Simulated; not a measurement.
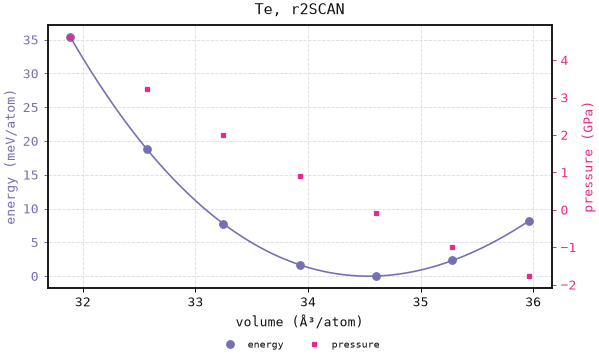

Calculation: plane-wave DFT, no spin polarisation; energies at scaled volumes of the given cell, shape and fractions fixed, counted from the fit's minimum, third-order Birch-Murnaghan fit. Level: r2SCAN.

| setting | value |
| --- | --- |
| k mesh | 7×7×5 |
| occupations | Fermi–Dirac |
| smearing width | 0.05 eV |
| potentials | built-in PAW |
| wave cutoff | 500 eV |
| density cutoff | 2000 eV |

Cell as given: a = 4.454 Å, b = 4.454 Å, c = 5.924 Å, α = 90.00°, β = 90.00°, γ = 120.00°; 3 atoms.

**Figure.** Energy and pressure against volume for Te, space group P3_121 (No. 152).

A third-order Birch–Murnaghan fit gives V0 = 34.54 Å³/atom, B0 = 48.1 GPa and B′ = 4.6. The energy is 35.36 meV/atom at volume 31.89 Å³/atom and 8.17 meV/atom at 35.96 Å³/atom; the lowest computed point is at volume 34.60 Å³/atom (0.02 meV/atom). The pressure falls from 4.61 GPa at volume 31.89 Å³/atom to −1.77 GPa at 35.96 Å³/atom, and changes sign near 34.54 Å³/atom.

Note: the atomic fractions, and in a volume scan the shape, are frozen while scaling, which makes layered, chain and framework solids too stiff.

Timing: a run of the r2SCAN equation of state behind this (3 atoms in its input) needed 66 s of wall time on one thread of Intel Xeon at 2.3 GHz. The host was shared, so the time is rough. The program was a development build.
